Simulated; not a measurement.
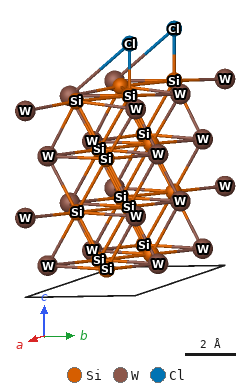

This is the input geometry for a constrained relaxation of a slab of composition Si8W4Cl (cut from the I4/mmm phase). The picture is a ball-and-stick view of the 2 × 1 repeat of the cell, outlined in the plane, without the vacuum, seen slightly off an axis.

Case: Cl put at a top Si site. The slab is the (1 1 0) face of Si2W with Cl on it. 6 atoms are held fixed.

Method: DFT PBEsol, scalar-relativistic, plane waves, PAW.

Input
```yaml
crystal:
  lattice:
    - [4.5290183143, 0.0, 0.0]
    - [-2.2645091571, 3.9078662643, 0.0]
    - [0.0, 0.0, 25.7935274714]
  atoms:
    - { symbol: Si, position: [0.1655010549, 0.3310021098, 0.3295400371] }
    - { symbol: Si, position: [0.8344989451, 0.6689978902, 0.3295400371] }
    - { symbol: W, position: [0.5, 0.0, 0.3295400371] }
    - { symbol: Si, position: [0.6655010549, 0.3310021098, 0.417333735] }
    - { symbol: Si, position: [0.3344989451, 0.6689978902, 0.417333735] }
    - { symbol: W, position: [0.0, 0.0, 0.417333735] }
    - { symbol: Si, position: [0.1660125862, 0.3320251725, 0.5057372098] }
    - { symbol: Si, position: [0.8339874138, 0.6679748275, 0.5057372098] }
    - { symbol: W, position: [0.5, 0.0, 0.5038736354] }
    - { symbol: Si, position: [0.6614333022, 0.3228666045, 0.5945089662] }
    - { symbol: Si, position: [0.3385666978, 0.6771333955, 0.5945089662] }
    - { symbol: W, position: [0.0, 0.0, 0.5880120818] }
    - { symbol: Cl, position: [0.3385666978, 0.6771333955, 0.6774755167] }
basis:
  ecutwfc: 420
kpoints:
  mp_grid: { grid: [7, 7, 1] }
hamiltonian:
  xc: pbesol
scf:
  occupations: { method: gaussian, width: 0.1 }
output:
  forces: true
  eigenvalues: true
  write_density: true
  write_potential: true
  elf: true
  volumetric_format: npy
relax:
  adjacent_minimum: "off"
  f_tol: 0.03
  max_steps: 70
  constraints: [{ sites: [0, 1, 2, 3, 4, 5] }]
efield:
  axis: 3
  dipole_correction: true
  ramp_width: 0.04
```

Launched with:
```bash
dft run input.yaml --threads 1 --pin off --max-ram 2560MiB --backend cpu --events-out ev --progress --plain --runs-dir out
```

Q: What does the optimiser find from here?

A: The energy falls by 0.659 eV per cell of the calculation in 12 geometry steps. The largest force component left free by the constraints goes from 0.77 to 0.019 eV/Å. The atom that moves furthest is Cl13 (1.51 Å within the plane). Largest moves by element: Cl 1.51 Å, Si 0.24 Å, W 0.06 Å. The cell doesn't change. Among the contacts that change: W12–Cl13 3.511 → 2.506 Å, Si11–Cl13 2.140 → 2.425 Å, W9–Si11 2.657 → 2.889 Å, Si7–Si11 2.657 → 2.823 Å.

After the run, drawn alike:

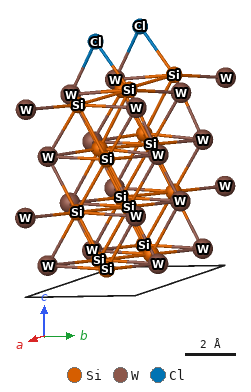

Limits of the set-up: the cell has an odd number of electrons but was run without spin polarisation; the periodic images lie only 4.5 Å apart, so the values are limited by the cell's size.

Timing: the PBEsol relaxation behind this (13 atoms in its input) took 5.7 min of wall time on one thread of Intel Xeon 6975P-C (Granite Rapids), with a peak memory of 0.85 GiB. The host was shared with other jobs. The program was a development build.
